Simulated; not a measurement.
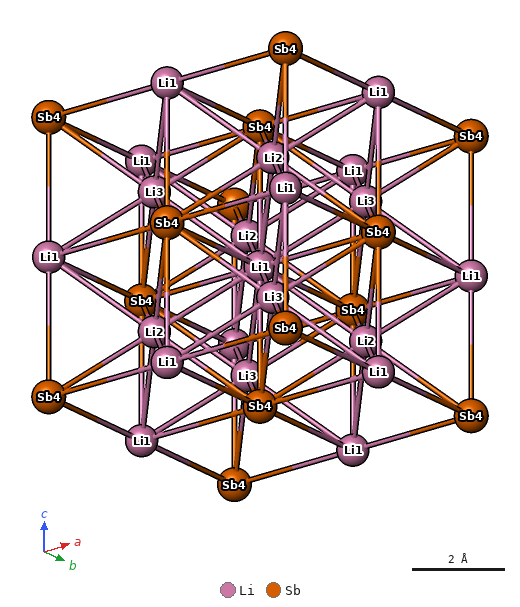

This is a symmetric starting cell of Li₃Sb. The picture is a ball-and-stick view of the conventional cell (4 times the calculation's cell), seen from a free direction. Lengths and directions refer to the drawn axes.

All numbers below come from DFT PBE, scalar-relativistic, plane waves, PAW. Set-up: plane-wave cutoff 420 eV; k-point mesh 8 × 8 × 8; occupations gaussian; smearing width 0.02 eV; no spin polarisation.

The variant: All lengths are scaled by −3.6 % (volume −10.4 %), the atoms keeping their fractional coordinates. No relaxation follows. The starting cell wasn't computed here and needn't be at equilibrium, so the pressure needn't be due to the change alone.

Input file:
```yaml
crystal:
  lattice:
    - [0.0, 3.16183154, 3.16183154]
    - [3.16183154, 0.0, 3.16183154]
    - [3.16183154, 3.16183154, 0.0]
  atoms:
    - { symbol: Li, position: [0.5, 0.5, 0.5] }
    - { symbol: Li, position: [0.25, 0.25, 0.25] }
    - { symbol: Li, position: [0.75, 0.75, 0.75] }
    - { symbol: Sb, position: [0.0, 0.0, 0.0] }
basis:
  ecutwfc: 420
kpoints:
  mp_grid: { grid: [8, 8, 8] }
hamiltonian:
  xc: pbe
scf:
  occupations: { method: gaussian, width: 0.02 }
output:
  forces: true
  stress: true
  eigenvalues: true
  populations: true
```

> Predict the response.

The pressure is 4.2 GPa (not all of it need come from the change, since the unchanged cell can be under pressure at this level too). All forces vanish by symmetry. Some distances before and after: Li–Li 3.280 → 3.162 Å, Li–Sb 3.280 → 3.162 Å, Li–Sb 2.840 → 2.738 Å, Li–Li 2.840 → 2.738 Å. The space group stays Fm-3m (No. 225).

The changed structure in the same view:

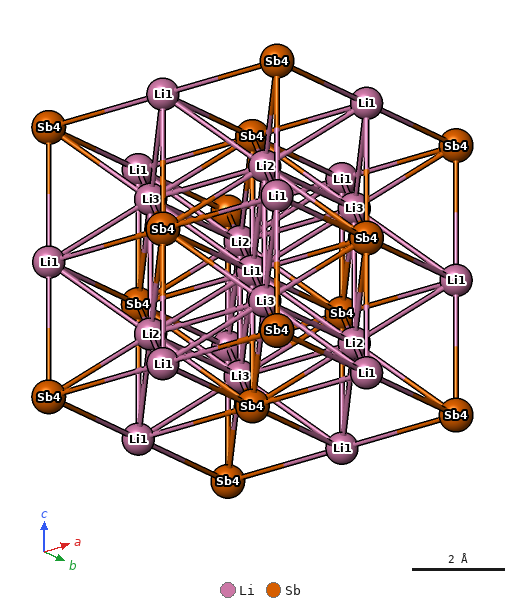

Time and hardware: the PBE single point behind this (4 atoms in its input) needed 0.71 s on one thread (processor not recorded). The program was a development build.
